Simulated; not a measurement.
# Geometry relaxation, with input and output: Al$_{16}$As$_{17}$ (charge +2) (part 2 of 3)

Al$_{16}$As$_{17}$ (defect cell, 33 atoms in the cell, total charge +2); DFT PBE, scalar-relativistic, plane waves, PAW, spin-polarised; cutoff 420 eV, 2×2×2 k-mesh, Gaussian smearing of 0.01 eV, collinear spins. The structure derives from a Materials Project entry. It belongs to a series of runs on one base structure; here: As interstitial, charge +2, atoms relaxed at the host's cell.

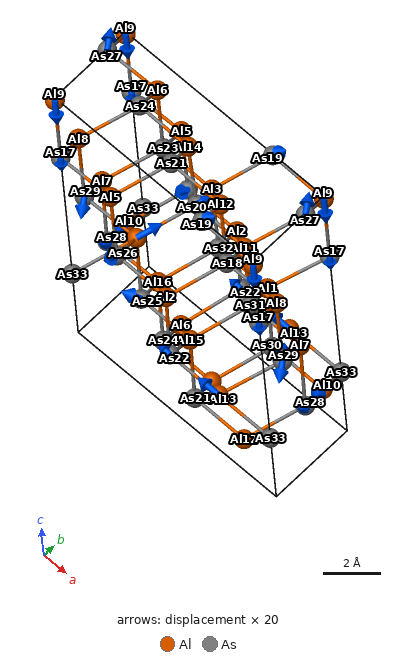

The starting structure with the displacements as blue arrows, magnified 20 times (ball-and-stick view of the cell of the calculation, seen slightly off an axis). The energy falls by 2.5 meV per atom in 2 geometry steps. Largest force component: 0.29 eV/Å at the start, 0.011 eV/Å at the end. The largest moves, 0.053 Å, are those of Al4, Al9, Al10 and Al13. Largest moves by element: Al 0.053 Å, As 0.044 Å. The lattice vectors keep their values. Among the contacts that change: Al10–As33 2.597 → 2.650 Å, Al10–As28 2.442 → 2.418 Å, Al11–As27 2.466 → 2.485 Å, Al11–As20 2.471 → 2.458 Å. Among the angles that change: Al9–As19–Al13 111.6° → 115.5°, As19–Al13–As29 108.4° → 106.3°. (Atoms are counted from 1 in the order of the input.)

```
SCF converged after 5 iterations
Magnetization: 0.5000 μB (150.7500 up, 150.2500 down)
Absolute magnetization: 0.5154 μB (∫|ρ↑−ρ↓|, with the PAW one-centre terms)
Spin contamination: 0.0006 ħ² per cell (⟨S²⟩ above its minimum at these occupations)
Per-site moments (μB) at R_I (Å): [(0.003748577805128653, 1.0140235150499002), (0.0037485778051287778, 1.0140235150499008), (0.0037485778051287296, 1.0140235150499002), (0.0026710016311149803, 0.9974176002907617), (0.003748577805128638, 1.0140235150499002), (0.0037485778051286824, 1.0140235150499002), (0.0037485778051288172, 1.0140235150499008), (0.003748577805128613, 1.0140235150499002), (0.0026710016311152847, 0.9974176002907619), (0.0026710016311149195, 0.9974176002907624), (0.003748577805128855, 1.0140235150499002), (0.00374857780512876, 1.0140235150499002), (0.0026710016311151516, 0.9974176002907624), (0.0037485778051287314, 1.0140235150499002), (0.003748577805128661, 1.0140235150499002), (0.0037485778051288728, 1.0140235150499002), (0.0006250387710790984, 0.9974176002907619), (0.0033078642482960536, 1.0162117765082033), (0.01051325977762266, 1.0249866839906507), (0.0006250387710793285, 0.9974176002907617), (0.0033078642482960263, 1.016211776508203), (0.0006250387710793035, 0.9974176002907624), (0.0033078642482958056, 1.0162117765082033), (0.003307864248295801, 1.016211776508203), (0.010513259777623062, 1.0249866839906505), (0.010513259777622718, 1.02498668399065), (0.010513259777622906, 1.0249866839906507), (0.000625038771079367, 0.9974176002907624), (0.010513259777623137, 1.02498668399065), (0.010513259777622935, 1.0249866839906503), (0.003307864248295787, 1.0162117765082033), (0.003307864248295906, 1.0162117765082033), (0.10380740987941404, 1.0931767649253012)]
Free energy (F): -91180.491779 eV
Harris-Foulkes:  -91180.491779 eV  (|F-HF|=5.59e-9)
Internal energy: -91180.489851 eV  (E = F + TS)
E sigma→0 (E₀):  -91180.490815 eV
Entropy (-TS):   -0.001928 eV (-0.058 meV/atom)
Fermi energy:    7.375356 eV
--- Per-component energies (eV) ---
  E_band       = -4568.938957
  E_kinetic    = 2099.464617
  E_local      = -36539.091889  (includes V_loc(G=0)·N_el)
  E_nonlocal   = -11233.179021
  E_hartree    = 19506.842279
  E_xc         = -1962.694009
  E_vxc        = -1785.366753  (∫ρ·V_xc dr)
  E_paw        = -38681.558981  (= ΣΔE_a)
  E_vpaw       = 3875.546944  (= ΣTr[D̂ρ^β])
  E_aug_tail   = 0.000109  (compensation charges beyond the density's cutoff)
  E_ewald      = -24370.272955
  E_smearing   = -0.001928  (= −TS)
  E_closure    = -0.000000  (closes the sum)
  E_deformation_potential = 25.879114  (in the stress; not in F)
  Σ components = -91180.491779   (vs F -91180.491779, Δ=0.00e0)
--- Forces (eV/Å), atoms counted from 1 ---
  atom   1  Al     0.00435316    -0.00348180    -0.00348180
  atom   2  Al     0.00348180     0.00435316     0.00348180
  atom   3  Al    -0.00348180    -0.00435316     0.00348180
  atom   4  Al    -0.00913158     0.00913158     0.00913158
  atom   5  Al    -0.00348180     0.00435316    -0.00348180
  atom   6  Al     0.00348180    -0.00348180    -0.00435316
  atom   7  Al     0.00348180     0.00348180     0.00435316
  atom   8  Al    -0.00348180    -0.00348180     0.00435316
  atom   9  Al    -0.00913158    -0.00913158    -0.00913158
  atom  10  Al     0.00913158     0.00913158    -0.00913158
  atom  11  Al    -0.00348180     0.00348180    -0.00435316
  atom  12  Al     0.00348180    -0.00435316    -0.00348180
  atom  13  Al     0.00913158    -0.00913158     0.00913158
  atom  14  Al     0.00435316     0.00348180     0.00348180
  atom  15  Al    -0.00435316    -0.00348180     0.00348180
  atom  16  Al    -0.00435316     0.00348180    -0.00348180
  atom  17  As     0.01051727     0.01051727     0.01051727
  atom  18  As     0.00000000     0.00000000    -0.00000000
  atom  19  As     0.00000000    -0.00168288     0.00000000
  atom  20  As     0.01051727    -0.01051727    -0.01051727
  atom  21  As     0.00000000     0.00000000    -0.00000000
  atom  22  As    -0.01051727     0.01051727    -0.01051727
  atom  23  As    -0.00000000     0.00000000    -0.00000000
  atom  24  As     0.00000000     0.00000000     0.00000000
  atom  25  As    -0.00168288    -0.00000000     0.00000000
  atom  26  As     0.00000000     0.00168288     0.00000000
  atom  27  As     0.00000000    -0.00000000    -0.00168288
  atom  28  As    -0.01051727    -0.01051727     0.01051727
  atom  29  As     0.00000000     0.00000000     0.00168288
  atom  30  As     0.00168288     0.00000000     0.00000000
  atom  31  As     0.00000000    -0.00000000     0.00000000
  atom  32  As     0.00000000     0.00000000    -0.00000000
  atom  33  As    -0.00000000     0.00000000    -0.00000000
  max |Σ_I F_I| component: 6.36e-18 eV/Å
--- Charged-cell corrections in eV (Makov–Payne, q = +2.000 e, ε = 11.564) ---
  F (periodic)     = -91180.491779  (uncorrected; the corrections below are reported, never added to it)
  E_corr1          = +0.791140  (monopole, q²α_M/2εL)
  F Makov-Payne    = -91179.700639  (F + E_corr1; no measured alignment; for a localised charge, not one spread in a band: unchecked)
  no potential alignment in this run, which stands beside a crystal: run the host's input off dft write-host-input, and read the two finished runs by dft place-levels (neither reads a slab, a wire or a sheet, whose cell leaves a vacuum)
--- Band table (eV) ---
  k-point 0 ↑: bands = ["-29.7161", "-29.7161", "-29.7161", "-29.7087", "-29.7087", "-28.2761", "-28.2757", "-28.2757", "-28.2757", "-28.2752", "-28.2752", "-28.2693", "-28.2693", "-28.2693", "-28.2687", "-28.2687", "-28.2687", "-28.2579", "-28.2579", "-28.2579", "-28.2575", "-28.2575", "-28.2575", "-28.2100", "-28.2098", "-28.2098", "-28.2098", "-28.2097", "-28.2097", "-28.2028", "-28.2028", "-28.2027", "-28.2027", "-28.2027", "-28.2024", "-27.9927", "-27.9927", "-27.9927", "-27.9927", "-27.9798",
      "-27.9798", "-27.9798", "-27.9798", "-27.9798", "-27.9798", "-27.9798", "-27.9798", "-27.9658", "-27.9658", "-27.9658", "-27.9658", "-27.9658", "-27.9658", "-27.9658", "-27.9658", "-27.9385", "-27.9383", "-27.9383", "-27.9379", "-27.9379", "-27.9379", "-27.9379", "-27.9379", "-27.9379", "-27.9375", "-27.9375", "-27.9375", "-27.9374", "-27.9374", "-27.9373", "-27.9373", "-27.9373", "-27.9373", "-27.9285", "-27.9285", "-27.9285", "-27.9282", "-27.9282", "-27.9282", "-27.9280",
      "-27.9280", "-27.9280", "-27.9277", "-27.9277", "-27.9277", "-6.3360", "-4.8091", "-4.8091", "-4.8091", "-4.1577", "-3.9349", "-3.9349", "-3.9349", "-3.8826", "-3.8826", "-3.7700", "-3.7700", "-3.7700", "-3.7008", "-3.7008", "-3.7008", "-2.9069", "0.8117", "0.8117", "0.8117", "1.4442", "1.4442", "1.4442", "1.4539", "1.4539", "1.4539", "1.4643", "1.4643", "2.2201", "2.8250", "2.8250", "2.8250", "3.1873", "3.1939", "3.1939",
      "3.1939", "3.7048", "3.7048", "3.7273", "3.7273", "3.7273", "3.7482", "3.7482", "3.7482", "4.4071", "4.4071", "4.4071", "4.7040", "4.7040", "4.8092", "4.8092", "4.8092", "4.8294", "4.8294", "4.8294", "4.8376", "4.8762", "5.7412", "5.7412", "5.7412", "5.8162", "5.8162", "5.9192", "5.9192", "5.9192", "7.3015", "7.3015", "7.3015", "8.6976", "8.7650", "8.7650", "8.7650", "8.8940", "8.8940", "8.8940",
      "8.9037", "8.9037", "8.9902", "8.9902", "8.9902", "9.7727", "9.7727", "9.7727", "10.4337", "11.1359", "11.1359", "11.1359", "11.1938", "11.1938", "11.2549", "11.2549", "11.2549", "11.4093", "11.4093", "11.4093", "11.4974", "11.4974", "11.5281", "11.5281", "11.5281"]
  k-point 1 ↑: bands = ["-29.7161", "-29.7161", "-29.7161", "-29.7087", "-29.7087", "-28.2761", "-28.2757", "-28.2757", "-28.2757", "-28.2752", "-28.2752", "-28.2693", "-28.2693", "-28.2693", "-28.2687", "-28.2687", "-28.2687", "-28.2579", "-28.2579", "-28.2579", "-28.2575", "-28.2575", "-28.2575", "-28.2100", "-28.2098", "-28.2098", "-28.2098", "-28.2097", "-28.2097", "-28.2028", "-28.2028", "-28.2027", "-28.2027", "-28.2027", "-28.2024", "-27.9928", "-27.9927", "-27.9927", "-27.9927", "-27.9798",
      "-27.9798", "-27.9798", "-27.9798", "-27.9798", "-27.9798", "-27.9798", "-27.9798", "-27.9658", "-27.9658", "-27.9658", "-27.9658", "-27.9658", "-27.9658", "-27.9658", "-27.9658", "-27.9384", "-27.9384", "-27.9384", "-27.9380", "-27.9379", "-27.9379", "-27.9379", "-27.9379", "-27.9378", "-27.9376", "-27.9375", "-27.9374", "-27.9374", "-27.9374", "-27.9373", "-27.9373", "-27.9373", "-27.9372", "-27.9286", "-27.9285", "-27.9284", "-27.9284", "-27.9283", "-27.9281", "-27.9281",
      "-27.9279", "-27.9278", "-27.9278", "-27.9277", "-27.9276", "-6.3454", "-4.9346", "-4.5194", "-4.5194", "-4.4236", "-4.2101", "-4.1002", "-4.1002", "-4.0619", "-3.9718", "-3.7351", "-3.6715", "-3.6715", "-3.6335", "-3.5220", "-3.4537", "-2.8949", "0.7277", "0.7277", "0.8340", "1.3249", "1.3249", "1.3481", "1.4206", "1.4206", "1.4957", "1.6450", "1.9860", "2.5179", "2.5179", "2.6336", "2.8042", "2.8072", "2.8072", "3.0850",
      "3.1572", "3.5573", "3.5573", "3.8876", "3.9571", "4.1340", "4.1455", "4.1455", "4.4283", "4.4758", "4.5022", "4.5022", "4.5350", "4.5430", "4.5430", "4.5501", "4.6021", "4.6021", "4.8110", "5.1140", "5.3190", "5.3190", "5.3481", "5.4864", "5.4864", "5.4930", "5.4934", "5.5531", "5.7736", "5.7736", "7.4500", "7.4500", "7.4758", "8.2987", "8.8966", "8.8995", "9.2302", "9.2477", "9.3866", "9.3866",
      "9.4374", "9.5987", "9.5987", "9.6962", "9.9058", "9.9080", "9.9080", "9.9409", "10.0291", "10.0574", "10.2749", "10.2749", "10.2866", "10.4872", "10.4872", "10.5476", "10.8757", "11.0145", "11.0145", "11.2124", "11.3570", "11.3570", "11.3657", "11.4810", "11.4959"]
  k-point 0 ↓: bands = ["-29.6956", "-29.6956", "-29.6956", "-29.6895", "-29.6895", "-28.2725", "-28.2721", "-28.2721", "-28.2721", "-28.2716", "-28.2716", "-28.2662", "-28.2662", "-28.2662", "-28.2656", "-28.2656", "-28.2656", "-28.2551", "-28.2551", "-28.2551", "-28.2547", "-28.2547", "-28.2547", "-28.2082", "-28.2080", "-28.2080", "-28.2080", "-28.2079", "-28.2079", "-28.2010", "-28.2010", "-28.2009", "-28.2009", "-28.2009", "-28.2006", "-27.9925", "-27.9925", "-27.9925", "-27.9924", "-27.9795",
      "-27.9795", "-27.9795", "-27.9795", "-27.9795", "-27.9795", "-27.9795", "-27.9795", "-27.9658", "-27.9658", "-27.9658", "-27.9657", "-27.9657", "-27.9657", "-27.9657", "-27.9657", "-27.9375", "-27.9374", "-27.9374", "-27.9370", "-27.9370", "-27.9370", "-27.9369", "-27.9369", "-27.9369", "-27.9367", "-27.9367", "-27.9367", "-27.9365", "-27.9365", "-27.9365", "-27.9364", "-27.9364", "-27.9363", "-27.9274", "-27.9274", "-27.9274", "-27.9272", "-27.9272", "-27.9272", "-27.9271",
      "-27.9271", "-27.9271", "-27.9269", "-27.9269", "-27.9269", "-6.2511", "-4.7986", "-4.7986", "-4.7986", "-4.1456", "-3.9211", "-3.9211", "-3.9211", "-3.8652", "-3.8652", "-3.7662", "-3.7662", "-3.7662", "-3.6956", "-3.6956", "-3.6956", "-2.8516", "0.8519", "0.8519", "0.8519", "1.4564", "1.4564", "1.4564", "1.4605", "1.4605", "1.4605", "1.4705", "1.4705", "2.2354", "2.8489", "2.8489", "2.8489", "3.1949", "3.2131", "3.2131",
      "3.2131", "3.7216", "3.7216", "3.7360", "3.7360", "3.7360", "3.7608", "3.7608", "3.7608", "4.4198", "4.4198", "4.4198", "4.7184", "4.7184", "4.8171", "4.8171", "4.8171", "4.8382", "4.8382", "4.8382", "4.8685", "4.8794", "5.7533", "5.7533", "5.7533", "5.8233", "5.8233", "5.9257", "5.9257", "5.9257", "7.3784", "7.3784", "7.3784", "8.7121", "8.7775", "8.7775", "8.7775", "8.9038", "8.9038", "8.9038",
      "8.9113", "8.9113", "8.9970", "8.9970", "8.9970", "9.8105", "9.8105", "9.8105", "10.4469", "11.1558", "11.1558", "11.1558", "11.2105", "11.2105", "11.2658", "11.2658", "11.2658", "11.4220", "11.4220", "11.4220", "11.5033", "11.5033", "11.5383", "11.5383", "11.5383"]
```

Cost: a run of the PBE relaxation behind this (33 atoms in its input) took 57 s of wall time on 4 threads of AMD EPYC 9R14 (Zen 4), with a peak memory of 2.8 GiB. Launch command: `dft run input.yaml --threads 4 --pin off --max-ram 6144MiB --backend cpu --events-out ev --progress --plain --runs-dir out`. The machine was shared with other jobs. The program was a development build.
